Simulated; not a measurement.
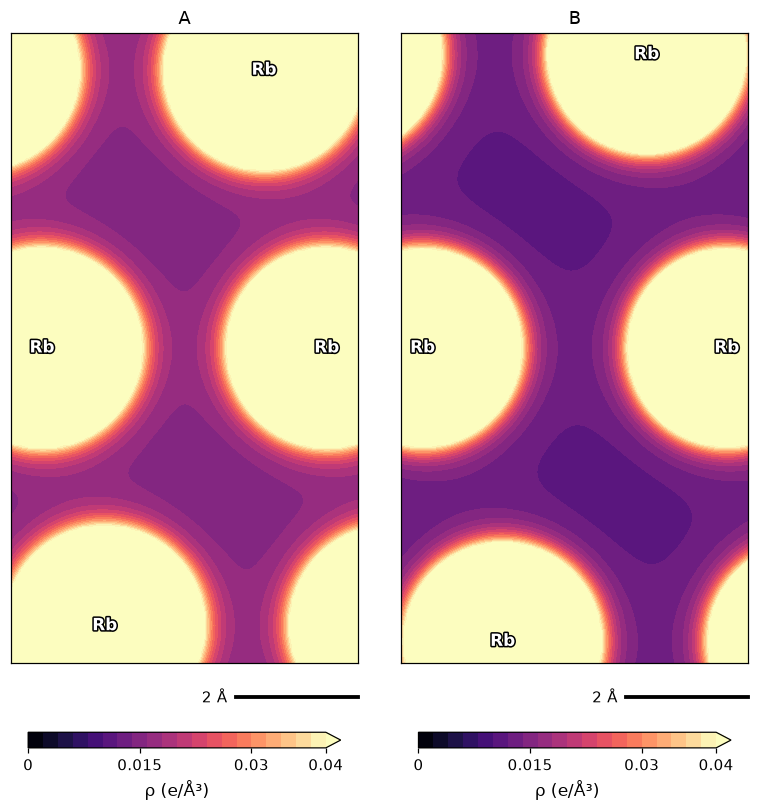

Rb. The valence charge density (pseudo) of two cells that differ in size and shape, on the (001) plane of each (indices in the axes of the calculation cell), at one length scale and on one colour scale; one has 77.8 and the other 95.4 Å³ an atom.

Space group I4/mmm; computed without spin polarisation.

Theory: DFT PBEsol, scalar-relativistic, plane waves, PAW.

Core electrons are frozen (PAW), and the valence fields are smoothed inside the atomic spheres.

The larger cell:

```cif
data_structure
_symmetry_space_group_name_H-M 'P 1'
_symmetry_Int_Tables_number 1
_cell_length_a 4.9931
_cell_length_b 4.9931
_cell_length_c 4.9931
_cell_angle_alpha 111.615
_cell_angle_beta 111.615
_cell_angle_gamma 105.264
_cell_volume 95.44
loop_
_atom_site_label
_atom_site_type_symbol
_atom_site_fract_x
_atom_site_fract_y
_atom_site_fract_z
_atom_site_occupancy
Rb1 Rb 0.00000 0.00000 0.00000 1
```

The smaller cell: a = 4.674 Å, b = 4.674 Å, c = 4.674 Å, α = 112.95°, β = 112.95°, γ = 102.73°.

Which is the denser cell? Describe the effect of the change.

Panel A is the smaller cell, by 18 % in volume. From the larger cell to the smaller, Rb–Rb goes from 4.99 to 4.67 Å, and the density at its midpoint from 0.01 to 0.02 e/Å³; the pressure goes from −0.2 to 0.4 GPa.

Of two timed runs behind this (PBEsol single point), the shorter needed 9.2 s of wall time and the longer 10 s, on one thread of Arm Neoverse V1. Launch command: `dft run input.yaml --threads 1 --pin off --max-ram 2560MiB --backend cpu --events-out ev --progress --plain --runs-dir out`. The hosts were shared, and the program was a development build.
